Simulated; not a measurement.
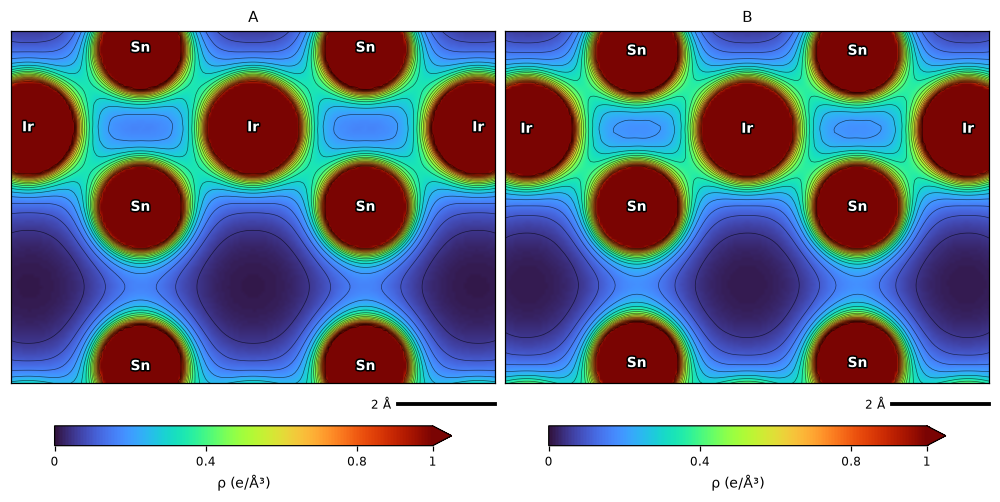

Sn$_{2}$Ir. The valence pseudo-density of two cells that differ in size, on the (101̄) plane of each (indices in the axes of the calculation cell), at one length scale and on one colour scale; one has 22.2 and the other 23.5 Å³ an atom.

The calculation used DFT PBE, scalar-relativistic, plane waves, PAW.

The density is the valence pseudo-density of a PAW calculation; it isn't the true density close to the nuclei.

The larger cell:

```
Sn Ir
1.0
     0.00000    3.28115    3.28115
     3.28115    0.00000    3.28115
     3.28115    3.28115    0.00000
Sn Ir
2 1
Direct
  0.25000 0.25000 0.25000
  0.75000 0.75000 0.75000
  0.00000 0.00000 0.00000
```

The smaller cell: a = 4.551 Å, b = 4.551 Å, c = 4.551 Å, α = 60.00°, β = 60.00°, γ = 60.00°.

> Which is the denser cell? Describe the effect of the change.

Panel B is the smaller cell, by 6 % in volume. From the larger cell to the smaller, the shortest Sn–Ir contact goes from 2.84 to 2.79 Å, and the density at its midpoint from 0.34 to 0.37 e/Å³; the pressure goes from −6 to 0.0 GPa.

Cost: of two timed runs behind this (PBE single point; inputs of 3 atoms), the shorter needed 8.8 s of wall time and the longer 53 s, on one thread (processor not recorded). Launch command: `dft run input.yaml --threads 1 --pin off --max-ram 2560MiB --backend cpu --events-out ev --progress --plain --runs-dir out`. The program was a development build.
